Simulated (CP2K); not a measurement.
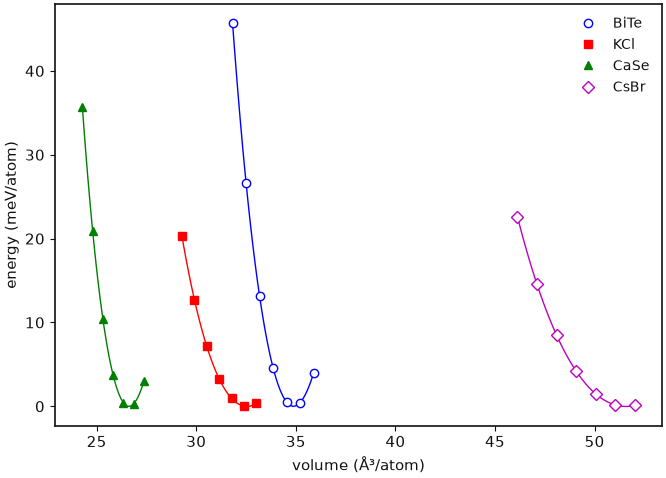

The picture above shows the energy against volume, with one curve for each compound, for BiTe, CaSe, CsBr and KCl (all in space group Fm-3m (No. 225)).

Calculation (CP2K 2026.2): DFT in Gaussian orbitals with a plane-wave density, no spin polarisation; energies at scaled volumes of the given cell, shape and fractions fixed, counted from the fit's minimum, third-order Birch-Murnaghan fit. Level: PBE.

- occupations: Fermi–Dirac
- smearing width: 0.05 eV
- potentials: GTH PBE with UZH TZVP basis
- density cutoff: 6123 eV

Settings that differ: BiTe: k mesh 7×7×7; KCl: k mesh 7×7×7; CaSe: k mesh 8×8×8; CsBr: k mesh 6×6×6.

**Order the curves by fitted equilibrium volume, smallest first.**

CaSe 26.621, KCl 32.546, BiTe 34.885, CsBr 51.582 Å³/atom.

**Order the curves by fitted bulk modulus, smallest first.**

CsBr 10.0, KCl 16.2, BiTe 46.0, CaSe 47.6 GPa.

Caveats: spin-orbit coupling left out, heavy elements (BiTe).

The computed values:

BiTe:
```
volume (Å³/atom)  energy (meV/atom)
           31.82              45.68
           32.50              26.66
           33.18              13.16
           33.85               4.62
           34.53               0.52
           35.21               0.43
           35.89               3.92
```

KCl:
```
volume (Å³/atom)  energy (meV/atom)
           29.28              20.26
           29.90              12.73
           30.53               7.14
           31.15               3.28
           31.77               0.97
           32.40               0.03
           33.02               0.34
```

CaSe:
```
volume (Å³/atom)  energy (meV/atom)
           24.28              35.74
           24.80              20.95
           25.31              10.39
           25.83               3.68
           26.35               0.43
           26.86               0.32
           27.38               3.06
```

CsBr:
```
volume (Å³/atom)  energy (meV/atom)
           46.13              22.57
           47.11              14.55
           48.09               8.50
           49.07               4.22
           50.05               1.50
           51.03               0.19
           52.01               0.11
```

Cost: 4 timed runs behind this (PBE equation of state; inputs of 2 atoms) needed 2.4 to 3.5 min of wall time each, on one thread of Arm Neoverse V1 or Intel Xeon 6975P-C (Granite Rapids). The hosts were shared, so the times are rough.
